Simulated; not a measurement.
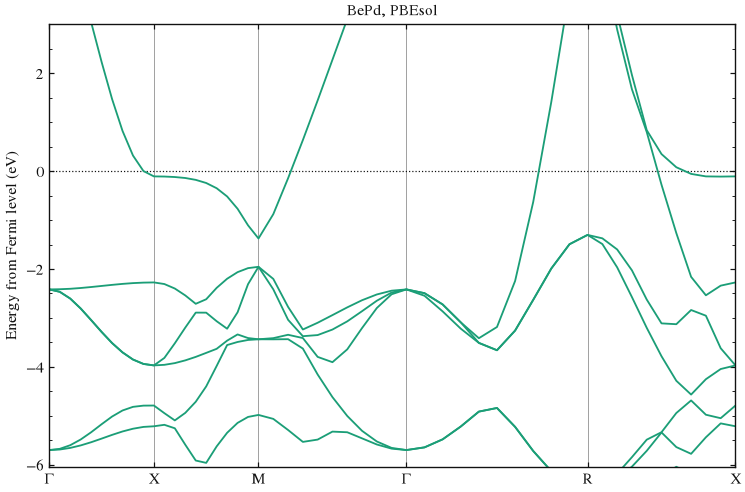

Band structure. Energies are counted from the Fermi level.

> Which Bravais lattice do the labels of the path belong to?

A simple cubic lattice: the path Γ–X–M–Γ–R–X runs through the special points of its Brillouin zone.

The material is CsCl-type BePd, space group Pm-3m (No. 221), 2 atoms in the cell; cubic a = 2.813 Å.

Method: PBEsol, all-electron LAPW, no spin polarisation, no spin-orbit coupling, 9×9×9 k mesh, Fermi-Dirac smearing of 0.05 eV.

> Metal, semiconductor or insulator?

A metal: 2 bands cross the Fermi level along this path.

The cell is at −3 GPa in this functional. Bands are joined in order of energy, so crossings between the computed points show as kinks or gaps.

Cost: the PBEsol band structure behind this (2 atoms in its input) needed 9.2 s of wall time on one thread of Arm Neoverse V1, with a peak memory of 0.27 GiB. The host was shared, and the program was a development build.
